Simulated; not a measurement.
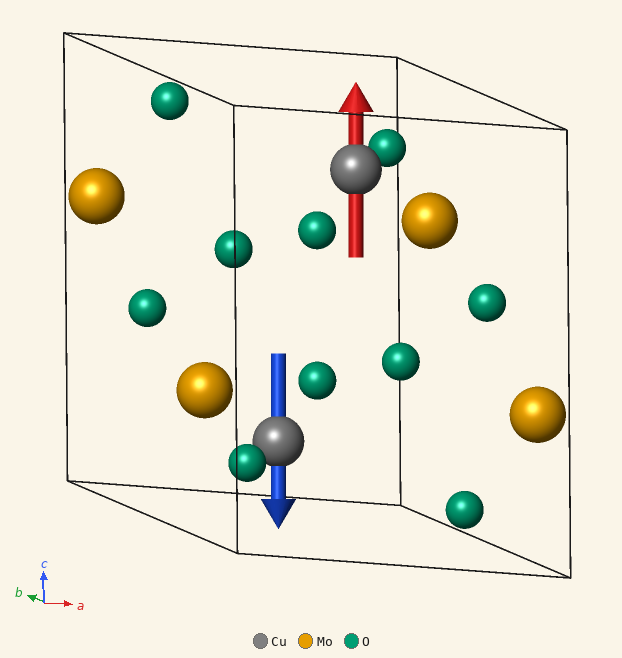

A spheres-only picture of a crystal structure, seen slightly off an axis. The edges of the simulation cell are marked. Arrows are the site magnetic moments above 0.25 μB (those induced on non-metal atoms are left out); longer means larger, and red and blue are up and down (without spin-orbit coupling the axis itself is arbitrary).

This is the lowest state found for CuMoO₄. Level of theory and settings: unnamed code, DFT, PAW plane waves, PBE+U, plane waves to 420 eV, Brillouin-zone sampling on a 4×4×3 mesh, Fermi-Dirac smearing of 0.1 eV, U_eff = 2.67 eV on Cu d, collinear spins.

Q: Describe the spin arrangement.

A: Antiferromagnetic (within this cell). Site moments: 1 Cu +0.6 μB and 1 Cu −0.6 μB. The net spin moment of the whole cell is 0.0 μB.

The model is a structure as deposited in the Crystallography Open Database, scaled to 97.1 % of the listed volume; its atoms and cell weren't optimised. The program was used for an electronic-structure calculation on it.

At this level of theory the cell isn't at rest (compressed, at 14 GPa and force components up to 0.8 eV/Å), so its distances can differ from those at equilibrium, the more so the softer the solid, and its magnetic state may change on relaxation.

The run behind this (12 atoms in its input) took 44 s on 2 threads (processor not recorded). The program was a development build.
